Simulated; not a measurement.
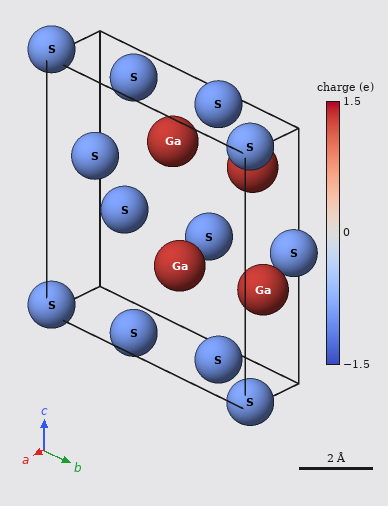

Shown here is a spheres-only view of the crystal, taken slightly off an axis. Atoms at the boundary of the cell (the run's own, in a reduced setting) (the box) are drawn once for each face, edge or corner they touch. The atoms of this Ga$_{2}$S$_{3}$ cell are coloured by their Bader charge.

Run with DFT r2SCAN, scalar-relativistic, plane waves, PAW and these settings: 500 eV cutoff, k-points about 0.19 Å⁻¹ apart, Gaussian smearing of 0.02 eV, no spin polarisation.

### Who donates electrons here and who accepts them?

Most positive: Ga; most negative: S. Charges: about Ga +1.3 e; S -0.9 to -0.8 e.

Starting structure: a measured structure from the Crystallography Open Database. Earlier steps of the study may have refined or changed the cell and positions. The program was used for an electronic-structure calculation on it.

Run time: the r2SCAN single point behind this (10 atoms in its input) took 7.7 min on 2 threads of Arm Neoverse V2, with a peak memory of 2.7 GiB. The host was shared, and the program was a development build.
